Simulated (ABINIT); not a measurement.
Berry calculation, with input and output: Li2S

System: Li2S (P-1, 3 atoms in the cell).
Method: Kohn-Sham DFT of a periodic cell, PBEsol, PseudoDojo NC SR PBEsol v0.4.1 standard, no spin polarisation (ABINIT 10.8.3).

The structure derives from an entry of the Crystallography Open Database. Some settings of this run were made unusual or wrong on purpose.

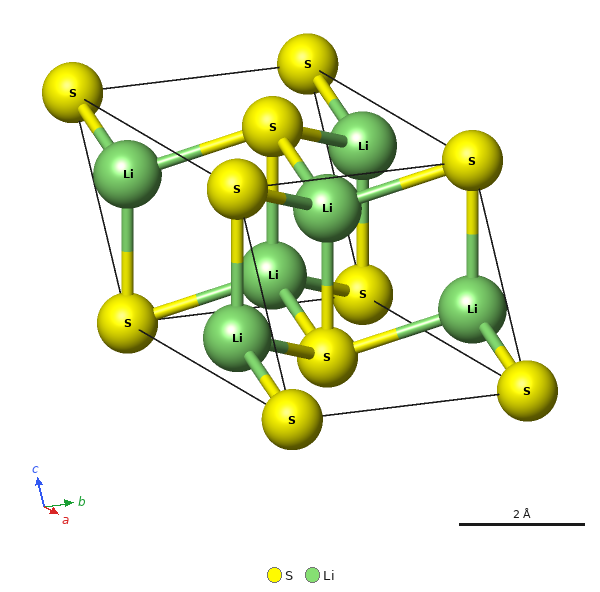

Fig. 1: The input geometry (ball-and-stick view of the cell 2 times as large as that of the calculation, set on its symmetry axes, seen slightly off an axis). Near neighbours in the crystal (not all of them lie inside the picture): S has 8 Li at 2.42 to 2.51 Å; Li has 4 S at 2.42 to 2.51 Å.

## The input
```
# Pseudopotentials
pp_dirpath "./"
pseudos "S.upf, Li.upf"

# Structure
acell 3*1.0 Angstrom
rprim
     0.0728140000     2.8085560000     2.8469290000
     2.9076830000     0.0406510000     2.8790920000
     2.9187340000     2.8517700000     0.0296010000
ntypat 2
znucl 16 3
natom 3
typat 1 2 2
chkprim 0
chksymtnons 0
tolsym 1.0e-6
xred
            0.0            0.0            0.0
            3/4            3/4            3/4
            1/4            1/4            1/4

# Plane-wave basis
ecut 897.975746 eV

# k points
kptopt 3
ngkpt 6 6 6
nshiftk 1
shiftk 0.0 0.0 0.0
istwfk *1

# Exchange and correlation
ixc -116133

# Bands and occupations
nband 10
occopt 1

# SCF cycle
nstep 75
diemac 6.0
tolvrs 1.0e-13

# Output
iomode 3
prteig 0
prtebands 0
prtwf 0
prtden 0

# Berry phase
berryopt -1
rfdir 1 1 1
```

Hardware: 1 thread of Arm Neoverse V2, 24 GiB of memory available, shared host.

Run as:
```bash
abinit run.abi > log 2>&1
```

## Output
```
.Version 10.8.3 of ABINIT
 Symmetries : space group P-1 (#  2); Bravais aP (primitive triclinic)
================================================================================
 Values of the parameters that define the memory need of the present run
     intxc =       0    ionmov =       0      iscf =       7    lmnmax =       6
     lnmax =       6     mgfft =      40  mpssoang =       3    mqgrid =    3001
     natom =       3  nloc_mem =       1    nspden =       1   nspinor =       1
    nsppol =       1      nsym =       2    n1xccc =    2501    ntypat =       2
    occopt =       1   xclevel =       2
       mpw =        2832          nfft =       64000          nkpt =         216
================================================================================
================================================================================

--------------------------------------------------------------------------------
------------- Echo of variables that govern the present computation ------------
--------------------------------------------------------------------------------
 -outvars: echo values of preprocessed input variables --------
            acell      1.8897261259E+00  1.8897261259E+00  1.8897261259E+00 Bohr
              amu      3.20660000E+01  6.94100000E+00
         berryopt          -1
          chkprim           0
      chksymtnons           0
           diemac      6.00000000E+00
             ecut      3.30000000E+01 Hartree
                       outvar_i_n : Printing only first  50 k-points.
              ixc     -116133
                       outvar_i_n : Printing only first  50 k-points.
           kptopt           3
         kptrlatt        6    0    0      0    6    0      0    0    6
          kptrlen      4.49245309E+01
            natom           3
            nband          10
            ngfft          40      40      40
             nkpt         216
            nstep          75
             nsym           2
           ntypat           2
           prtden           0
        prtebands           0
           prteig           0
            prtwf           0
            rprim      7.2814000000E-02  2.8085560000E+00  2.8469290000E+00
                       2.9076830000E+00  4.0651000000E-02  2.8790920000E+00
                       2.9187340000E+00  2.8517700000E+00  2.9601000000E-02
          spgroup           2
           tolsym      1.00000000E-06
           tolvrs      1.00000000E-13
            typat      1  2  2
                       outvars : Printing only first  50 k-points.
           xangst      0.0000000000E+00  0.0000000000E+00  0.0000000000E+00
                       4.4244232500E+00  4.2757327500E+00  4.3167165000E+00
                       1.4748077500E+00  1.4252442500E+00  1.4389055000E+00
            xcart      0.0000000000E+00  0.0000000000E+00  0.0000000000E+00
                       8.3609482076E+00  8.0799638851E+00  8.1574119482E+00
                       2.7869827359E+00  2.6933212950E+00  2.7191373161E+00
             xred      0.0000000000E+00  0.0000000000E+00  0.0000000000E+00
                       7.5000000000E-01  7.5000000000E-01  7.5000000000E-01
                       2.5000000000E-01  2.5000000000E-01  2.5000000000E-01
            znucl       16.00000    3.00000

================================================================================

 chkinp: Checking input parameters for consistency.

================================================================================
== DATASET  1 ==================================================================

--- !DatasetInfo
iteration_state: {dtset: 1, }
dimensions: {natom: 3, nkpt: 216, mband: 10, nsppol: 1, nspinor: 1, nspden: 1, mpw: 2832, }
cutoff_energies: {ecut:  33.0, pawecutdg:  -1.0, }
electrons: {nelect:   1.20000000E+01, charge:   0.00000000E+00, occopt:   1.00000000E+00, tsmear:   1.00000000E-02, }
meta: {optdriver: 0, ionmov: 0, optcell: 0, iscf: 7, paral_kgb: 0, }
...

 Real(R)+Recip(G) space primitive vectors, cartesian coordinates (Bohr,Bohr^-1):
 R(1)=  0.1375985  5.3074016  5.3799161  G(1)= -0.0943756  0.0956163  0.0939627
 R(2)=  5.4947245  0.0768193  5.4406954  G(2)=  0.0923792 -0.0955018  0.0918519
 R(3)=  5.5156079  5.3890643  0.0559378  G(3)=  0.0916286  0.0927549 -0.0938482
 Unit cell volume ucvol=  3.1063080E+02 bohr^3
 Angles (23,13,12)=  5.86497553E+01  5.94100993E+01  5.86214022E+01 degrees

 getcut: wavevector=  0.0000  0.0000  0.0000  ngfft=  40  40  40
         ecut(hartree)=     33.000   => boxcut(ratio)=   2.00078

--- Pseudopotential description ------------------------------------------------
- pspini: atom type   1  psp file is ./S.upf
  16.00000   6.00000  180301                  znucl, zion, pspdat
12 -116133 2 -1 1146                          pspcod,pspxc,lmax,lloc,mmax
     nproj     2     2     2

- pspini: atom type   2  psp file is ./Li.upf
   3.00000   3.00000  180301                  znucl, zion, pspdat
12 -116133 1 -1 1944                          pspcod,pspxc,lmax,lloc,mmax
     nproj     2     2     0

   1.67230895E+02                                ecore*ucvol(ha*bohr**3)
--------------------------------------------------------------------------------

  initberry: for direction 1, nkstr =   6, nstr =     36
  initberry: for direction 2, nkstr =   6, nstr =     36
  initberry: for direction 3, nkstr =   6, nstr =     36

================================================================================

--- !BeginCycle
iteration_state: {dtset: 1, }
solver: {iscf: 7, nstep: 75, nline: 4, wfoptalg: 0, }
tolerances: {tolvrs: 1.00E-13, }
...

     iter   Etot(hartree)      deltaE(h)  residm     vres2
 ETOT  1  -25.447293463106    -2.545E+01 6.276E-02 7.342E+01
 ETOT  2  -25.471674718722    -2.438E-02 1.891E-02 1.626E+01
 ETOT  3  -25.474404437578    -2.730E-03 1.406E-03 3.588E-02
 ETOT  4  -25.474409002853    -4.565E-06 1.009E-03 1.020E-03
 ETOT  5  -25.474409071024    -6.817E-08 7.937E-04 8.757E-05
 ETOT  6  -25.474409074289    -3.266E-09 6.391E-04 1.515E-06
 ETOT  7  -25.474409074339    -4.956E-11 5.338E-04 1.758E-08
 ETOT  8  -25.474409074339    -6.537E-13 4.212E-04 5.998E-10
 ETOT  9  -25.474409074340    -2.380E-13 2.538E-04 3.287E-12
 ETOT 10  -25.474409074340     4.263E-14 1.709E-04 3.848E-14

 At SCF step   10       vres2   =  3.85E-14 < tolvrs=  1.00E-13 =>converged.

 Computing the polarization (Berry phase) for reciprocal vector:
  0.16667  0.00000  0.00000 (in reduced coordinates)
 -0.01573  0.01594  0.01566 (in cartesian coordinates - atomic units)
 Number of strings:    36
 Number of k points in string:    6

 Summary of the results
 Electronic Berry phase    -6.173972354E-13
            Ionic phase     1.000000000E+00
            Total phase     1.000000000E+00
    Remapping in [-1,1]     1.000000000E+00

           Polarization     1.963609691E-02 (a.u. of charge)/bohr^2
           Polarization     1.123474696E+00 C/m^2

 Computing the polarization (Berry phase) for reciprocal vector:
  0.00000  0.16667  0.00000 (in reduced coordinates)
  0.01540 -0.01592  0.01531 (in cartesian coordinates - atomic units)
 Number of strings:    36
 Number of k points in string:    6

 Summary of the results
 Electronic Berry phase     1.508256213E-14
            Ionic phase     1.000000000E+00
            Total phase     1.000000000E+00
    Remapping in [-1,1]    -1.000000000E+00

           Polarization    -1.993002070E-02 (a.u. of charge)/bohr^2
           Polarization    -1.140291477E+00 C/m^2

 Computing the polarization (Berry phase) for reciprocal vector:
  0.00000  0.00000  0.16667 (in reduced coordinates)
  0.01527  0.01546 -0.01564 (in cartesian coordinates - atomic units)
 Number of strings:    36
 Number of k points in string:    6

 Summary of the results
 Electronic Berry phase     3.184482677E-13
            Ionic phase     1.000000000E+00
            Total phase     1.000000000E+00
    Remapping in [-1,1]    -1.000000000E+00

           Polarization    -2.003958637E-02 (a.u. of charge)/bohr^2
           Polarization    -1.146560251E+00 C/m^2

 Polarization in cartesian coordinates (a.u.):
 (the sum of the electronic and ionic Berry phase has been folded into [-1, 1])
     Electronic berry phase:        0.564772513E-14  -0.502035956E-14  -0.103713877E-13
     Ionic:                         0.358880415E-01   0.346819610E-01   0.350143945E-01
     Total:                        -0.350021119E-01  -0.510193719E-03  -0.375742024E-03

 Polarization in cartesian coordinates (C/m^2):
 (the sum of the electronic and ionic Berry phase has been folded into [-1, 1])
     Electronic berry phase:        0.323133274E-12  -0.287238699E-12  -0.593396522E-12
     Ionic:                         0.205332591E+01   0.198432029E+01   0.200334040E+01
     Total:                        -0.200263765E+01  -0.291906144E-01  -0.214979921E-01

 Cartesian components of stress tensor (hartree/bohr^3)
  sigma(1 1)=  5.71857101E-05  sigma(3 2)= -2.89426728E-06
  sigma(2 2)=  5.68738236E-06  sigma(3 1)=  2.60014625E-05
  sigma(3 3)=  3.51174286E-05  sigma(2 1)=  3.55386933E-05

--- !ResultsGS
iteration_state: {dtset: 1, }
comment   : Summary of ground state results
lattice_vectors:
- [  0.1375985,   5.3074016,   5.3799161, ]
- [  5.4947245,   0.0768193,   5.4406954, ]
- [  5.5156079,   5.3890643,   0.0559378, ]
lattice_lengths: [   7.55850,    7.73299,    7.71149, ]
lattice_angles: [ 58.650,  59.410,  58.621, ] # degrees, (23, 13, 12)
lattice_volume:   3.1063080E+02
convergence: {deltae:  4.263E-14, res2:  3.848E-14, residm:  1.709E-04, diffor: null, }
etotal    :  -2.54744091E+01
entropy   :   0.00000000E+00
fermie    :   4.03492350E-02
cartesian_stress_tensor: # hartree/bohr^3
- [  5.71857101E-05,   3.55386933E-05,   2.60014625E-05, ]
- [  3.55386933E-05,   5.68738236E-06,  -2.89426728E-06, ]
- [  2.60014625E-05,  -2.89426728E-06,   3.51174286E-05, ]
pressure_GPa:  -9.6099E-01
xred      :
- [  0.0000E+00,   0.0000E+00,   0.0000E+00,  S]
- [  7.5000E-01,   7.5000E-01,   7.5000E-01, Li]
- [  2.5000E-01,   2.5000E-01,   2.5000E-01, Li]
cartesian_forces: # hartree/bohr
- [ -0.00000000E+00,  -0.00000000E+00,  -0.00000000E+00, ]
- [ -1.86680418E-04,   4.84336468E-04,   6.69778521E-04, ]
- [  1.86680418E-04,  -4.84336468E-04,  -6.69778521E-04, ]
force_length_stats: {min:   0.00000000E+00, max:   8.47369258E-04, mean:   5.64912839E-04, }
...

 Integrated electronic density in atomic spheres:
 ------------------------------------------------
 Atom  Sphere_radius  Integrated_density
    1        2.00000          3.93511025
    2        2.00000          2.26844202
    3        2.00000          2.26844202
================================================================================

 ----iterations are completed or convergence reached----

 Mean square residual over all n,k,spin=   25.093E-08; max=  17.094E-05
 reduced coordinates (array xred) for    3 atoms
       0.000000000000      0.000000000000      0.000000000000
       0.750000000000      0.750000000000      0.750000000000
       0.250000000000      0.250000000000      0.250000000000
 rms dE/dt=  3.2479E-03; max dE/dt=  6.1482E-03; dE/dt below (all hartree)
    1       0.000000000000      0.000000000000      0.000000000000
    2      -0.006148233474     -0.002655509792     -0.001617930295
    3       0.006148233474      0.002655509792      0.001617930295

 cartesian coordinates (angstrom) at end:
    1      0.00000000000000     0.00000000000000     0.00000000000000
    2      4.42442325000000     4.27573275000000     4.31671650000000
    3      1.47480775000000     1.42524425000000     1.43890550000000

 cartesian forces (hartree/bohr) at end:
    1     -0.00000000000000    -0.00000000000000    -0.00000000000000
    2     -0.00018668041805     0.00048433646808     0.00066977852064
    3      0.00018668041805    -0.00048433646808    -0.00066977852064
 frms,max,avg= 3.9945370E-04 6.6977852E-04   0.000E+00  0.000E+00  0.000E+00 h/b

 cartesian forces (eV/Angstrom) at end:
    1     -0.00000000000000    -0.00000000000000    -0.00000000000000
    2     -0.00959949305977     0.02490558255974     0.03444139630564
    3      0.00959949305977    -0.02490558255974    -0.03444139630564
 frms,max,avg= 2.0540735E-02 3.4441396E-02   0.000E+00  0.000E+00  0.000E+00 e/A
 length scales=  1.889726125908  1.889726125908  1.889726125908 bohr
              =  1.000000000000  1.000000000000  1.000000000000 angstroms
 Fermi (or HOMO) energy (hartree) =   0.04035   Average Vxc (hartree)=  -0.31803
 Eigenvalues (hartree) for nkpt= 216  k points:
 kpt#   1, nband= 10, wtk=  0.00463, kpt=  0.0000  0.0000  0.0000 (reduced coord)
  -1.56088   -1.55918   -0.36712    0.03599    0.03842    0.04035    0.18861    0.25736
   0.26360    0.27260
 prteigrs : prtvol=0 or 1, do not print more k-points.

--- !EnergyTerms
iteration_state     : {dtset: 1, }
comment             : Components of total free energy in Hartree
kinetic             :  1.43074065904206E+01
hartree             :  4.75398026436309E+00
xc                  : -6.49013079091907E+00
Ewald energy        : -1.51098613626091E+01
psp_core            :  5.38359030496160E-01
local_psp           : -1.59784998910581E+01
non_local_psp       : -7.49566291503319E+00
total_energy        : -2.54744090743396E+01
total_energy_eV     : -6.93193984709979E+02
band_energy         : -7.02052530905415E+00
...

 Cartesian components of stress tensor (hartree/bohr^3)
  sigma(1 1)=  5.71857101E-05  sigma(3 2)= -2.89426728E-06
  sigma(2 2)=  5.68738236E-06  sigma(3 1)=  2.60014625E-05
  sigma(3 3)=  3.51174286E-05  sigma(2 1)=  3.55386933E-05

-Cartesian components of stress tensor (GPa)         [Pressure= -9.6099E-01 GPa]
- sigma(1 1)=  1.68246168E+00  sigma(3 2)= -8.51522834E-02
- sigma(2 2)=  1.67328566E-01  sigma(3 1)=  7.64989439E-01
- sigma(3 3)=  1.03319042E+00  sigma(2 1)=  1.04558446E+00

== END DATASET(S) ==============================================================
================================================================================

 -outvars: echo values of variables after computation  --------
            acell      1.8897261259E+00  1.8897261259E+00  1.8897261259E+00 Bohr
           etotal     -2.5474409074E+01
            fcart     -0.0000000000E+00 -0.0000000000E+00 -0.0000000000E+00
                      -1.8668041805E-04  4.8433646808E-04  6.6977852064E-04
                       1.8668041805E-04 -4.8433646808E-04 -6.6977852064E-04
            rprim      7.2814000000E-02  2.8085560000E+00  2.8469290000E+00
                       2.9076830000E+00  4.0651000000E-02  2.8790920000E+00
                       2.9187340000E+00  2.8517700000E+00  2.9601000000E-02
           strten      5.7185710123E-05  5.6873823587E-06  3.5117428576E-05
                      -2.8942672835E-06  2.6001462549E-05  3.5538693331E-05
           xangst      0.0000000000E+00  0.0000000000E+00  0.0000000000E+00
                       4.4244232500E+00  4.2757327500E+00  4.3167165000E+00
                       1.4748077500E+00  1.4252442500E+00  1.4389055000E+00
             xred      0.0000000000E+00  0.0000000000E+00  0.0000000000E+00
                       7.5000000000E-01  7.5000000000E-01  7.5000000000E-01
                       2.5000000000E-01  2.5000000000E-01  2.5000000000E-01
 Calculation completed.
```

## What the run reported

| quantity | value |
| --- | --- |
| outcome | converged |
| space group (tolerance 0.01 Å) | P-1 (2) |
| electrons treated | 12 |
| free energy | −693.1940 eV |
| Fermi energy of the self-consistent step | 1.098 eV |
| gap on the k-point mesh | 3.11 eV |
| pressure | −0.96 GPa |
| largest force (length of the vector) | 0.044 eV/Å |
| wall time | 2.6 min |
| peak memory | 0.19 GiB |

## What went wrong

Some settings of this run were drawn to be unusual or wrong (nband set to 10 (from 6)). It converged; results that depend on the unusual settings are not reference values.
